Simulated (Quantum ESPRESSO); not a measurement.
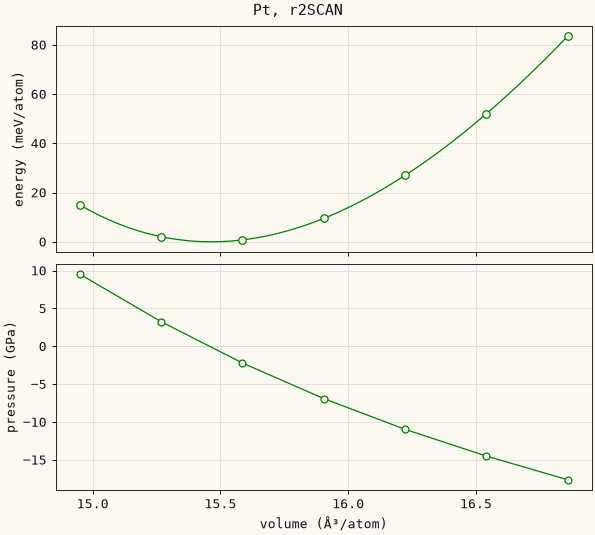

The plot gives the computed energy and pressure against volume for Pt, space group Im-3m (No. 229).

Starting cell:
```
CELL_PARAMETERS angstrom
-1.58422 1.58422 1.58422
1.58422 -1.58422 1.58422
1.58422 1.58422 -1.58422
ATOMIC_POSITIONS crystal
Pt 0.00000 0.00000 0.00000
```

Calculation (Quantum ESPRESSO 7.5): plane-wave DFT, no spin polarisation; energies at scaled volumes of the given cell, shape and fractions fixed, counted from the fit's minimum, third-order Birch-Murnaghan fit. Level: r2SCAN.

k mesh 9×9×9; occupations Fermi–Dirac; smearing width 0.05 eV; potentials SG15 PBE 1.2; wave cutoff 952.4 eV; density cutoff 3810 eV.

Tabulate the plotted points.

| volume (Å³/atom) | energy (meV/atom) | pressure (GPa) |
| --- | --- | --- |
| 14.95 | 15.00 | 9.52 |
| 15.27 | 2.06 | 3.25 |
| 15.59 | 0.75 | −2.21 |
| 15.90 | 9.54 | −6.91 |
| 16.22 | 26.95 | −10.97 |
| 16.54 | 51.90 | −14.50 |
| 16.86 | 83.46 | −17.63 |

Caveats: coarse mesh; potentials made for another functional; spin-orbit coupling left out, heavy elements.

Run time: the r2SCAN equation of state behind this took 14 min of wall time on 2 MPI ranks of Arm Neoverse V1. Command: `OMP_NUM_THREADS=1 mpirun -n 2 pw.x -nk 2 -in pw.in > pw.out`. The host was shared, so the time is rough.
